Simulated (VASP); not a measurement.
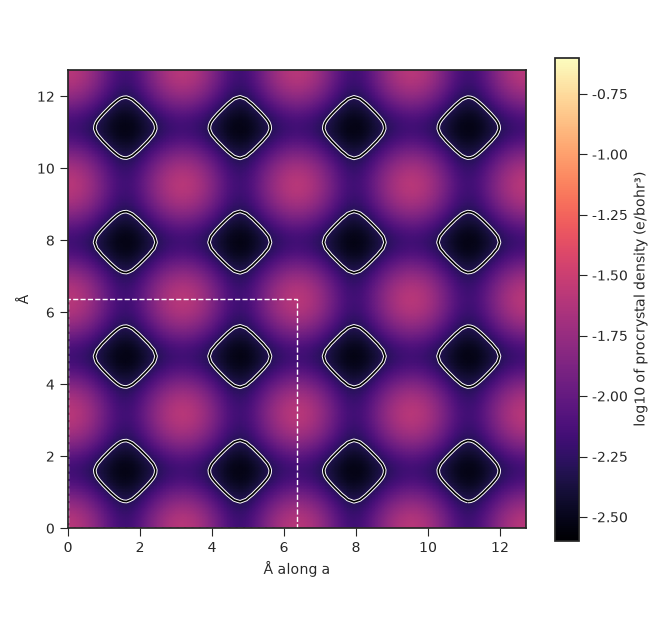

Procrystal electron density of HgTe (Fm-3m), computed on the section y = 0.250 (parallel to a and c; the dashed line is one cell). It is the sum of the densities of spherically averaged neutral Hartree-Fock atoms, not a self-consistent density. The black line is the 0.005 e/bohr³ contour that bounds the voids. From Rb on the atoms have core potentials, so only their outer electrons count. The usual level for crystal voids is 0.002 e/bohr³; this crystal has almost no region below it, so a higher level is used, which marks the interstitial space of lowest density.

Source of the atomic positions: an entry of the Crystallography Open Database, as set up for an electronic-structure calculation.

```
Hg Te
1.0
     6.36000    0.00000    0.00000
     0.00000    6.36000    0.00000
     0.00000    0.00000    6.36000
Hg Te
4 4
Direct
  0.00000 0.00000 0.00000
  0.00000 0.50000 0.50000
  0.50000 0.00000 0.50000
  0.50000 0.50000 0.00000
  0.50000 0.00000 0.00000
  0.50000 0.50000 0.50000
  0.00000 0.00000 0.50000
  0.00000 0.50000 0.00000
```

Q: What share of the cell is void by this measure?

A: The voids take about 5.2 % of the cell (13 Å³ of 257.3 Å³) and are bounded by about 56 Å² of surface per cell.

Q: Are the voids connected in the whole crystal?

A: They are isolated pockets that do not connect across cells.

Q: How low does the density fall, and where?

A: To about 0.003 e/bohr³ near 0.25, 0.25, 0.25 (fractional), 2.8 Å from the nearest nucleus.

Q: At what density do the voids first join through the crystal?

A: At about 0.0068 e/bohr³, as a three-dimensional network.

Run time: the PBE single point behind this (2 atoms in its input) took 20 s on one MPI rank of Intel Xeon Platinum 8488C (Sapphire Rapids). Command: `mpirun -np 1 vasp_std > vasp.out`. The host was shared with other jobs, which can slow a run.
